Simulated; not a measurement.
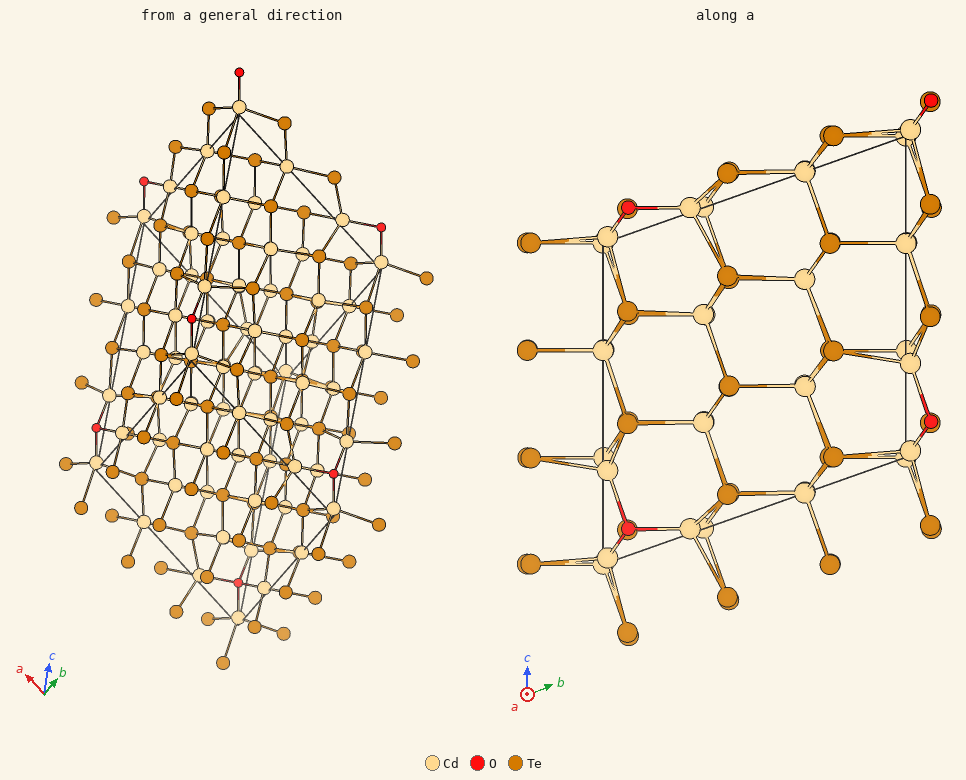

The figure gives a ball-and-stick picture of the atoms, viewed from a general direction and along the a axis. One simulation cell is framed, with atoms on its boundary repeated. A few atoms beyond the faces are included.

The bonds drawn are Cd–O up to 2.73 Å, Cd–Te up to 3.51 Å (cut-off distances).

The composition is Cd₂₇Te₂₆O.

Q: What does the coordination shell of Te look like?

A: Each Te has four Cd in a distorted tetrahedral arrangement.

Q: What is O bonded to?

A: Each O has four Cd in a tetrahedral arrangement.

Q: How far does the bonding extend?

A: The bonds build a three-dimensional framework.

The initial geometry was a structure as deposited in the Crystallography Open Database, repeated into a supercell with a point defect put in. The atoms were relaxed in a fixed cell with DFT, PBE, plane-wave PAW, scalar-relativistic.

Cost: a run of the calculation behind this (54 atoms in its input) needed 5.1 min on 4 threads of Intel Xeon Platinum 8375C (Ice Lake), with a peak memory of 6.3 GiB. The host was shared with other jobs. The program was a development build.
